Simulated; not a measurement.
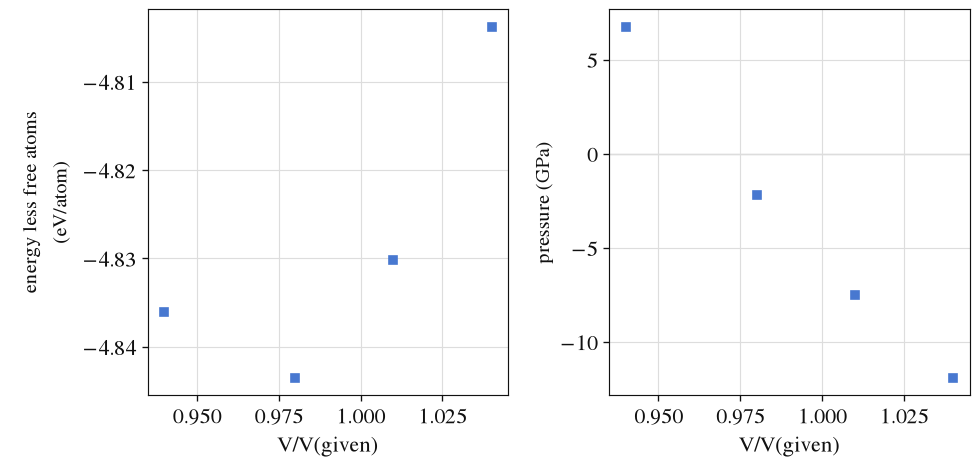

The picture above shows the energy less free atoms and pressure against V/V(given) for ZnPt, space group P4/mmm (No. 123).

The given structure:
```
CELL_PARAMETERS angstrom
2.86400 0.00000 0.00000
0.00000 2.86400 0.00000
0.00000 0.00000 3.51000
ATOMIC_POSITIONS crystal
Zn 0.50000 0.50000 0.50000
Pt 0.00000 0.00000 0.00000
```

Computed with an electronic-structure code: periodic Kohn-Sham DFT of a crystal at fixed atoms, scaled to the stated factor times the given cell; pressure positive in compression, energy less spherical unpolarised free atoms. Level: PBEsol.

```
           setting              value
            method  all-electron LAPW
        relativity             scalar
            k mesh            11×11×9
       occupations        Fermi–Dirac
    smearing width            0.05 eV
basis error target    0.25 (meV/atom)
           nucleus           Gaussian
```

V(given) is 14.40 Å³/atom.

**At which V/V(given) is the energy less free atoms least?**

The lowest computed point is at V/V(given) 0.98 (−4.8435 eV/atom).

**How does the pressure vary with V/V(given)?**

It falls from 6.7 GPa at V/V(given) 0.94 to −11.9 GPa at 1.04, and changes sign near 0.97.

Limits of the calculation: no spin-orbit coupling on heavy atoms; the atomic fractions, and in a volume scan the shape, are frozen while scaling, which makes layered, chain and framework solids too stiff.

Time and hardware: 4 timed runs behind this (inputs of 2 atoms) needed 52 to 59 s of wall time each, on one thread of Arm Neoverse V1. Launch command: `dft run input.yaml --threads 1 --pin off --max-ram 3072MiB --backend cpu --events-out ev --progress --plain --runs-dir out`. The hosts were shared with other jobs. The program was a development build.
